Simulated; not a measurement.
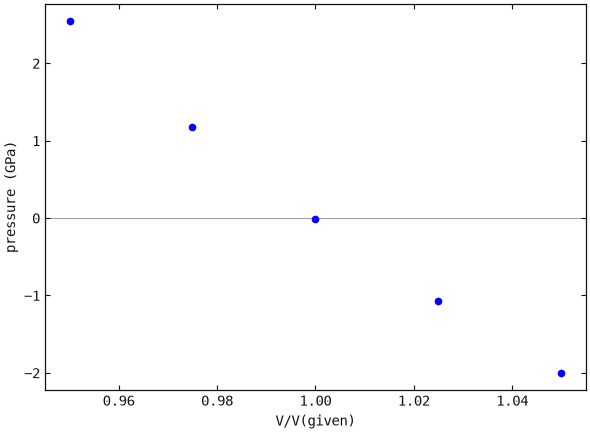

The plot gives the computed pressure against V/V(given).

Method: periodic Kohn-Sham DFT of a crystal at fixed atoms, scaled to the stated factor times the given cell; pressure positive in compression, energy less spherical unpolarised free atoms. Level: PBE.

**For which of these solids was it computed?**
A. LiPt, P-6m2 (No. 187), 13.6 Å³/atom
B. MgSe, F-43m (No. 216), 26.9 Å³/atom
C. Ge, Fd-3m (No. 227), 23.9 Å³/atom

B, MgSe: pressure from −1.997 GPa to 2.542 GPa. The others give: Ge, pressure from −2.956 GPa to 4.173 GPa; LiPt, pressure from −3.4 GPa to 10.4 GPa.

For Ge, limits of the calculation: small gap, it may come from the mesh.

For LiPt, limits of the calculation: field gradient without spin-orbit coupling on heavy atoms; no gap: field gradients move with the k mesh; no spin-orbit coupling on heavy atoms; the atomic fractions, and in a volume scan the shape, are frozen while scaling, which makes layered, chain and framework solids too stiff.

Run times: 15 timed runs behind this (inputs of 2 atoms) took 2.8 to 30 s of wall time each (median 4.2 s), on one thread of various AMD EPYC, Arm Neoverse and Intel Xeon processors. The hosts were shared, so the times are rough. The program was a development build.
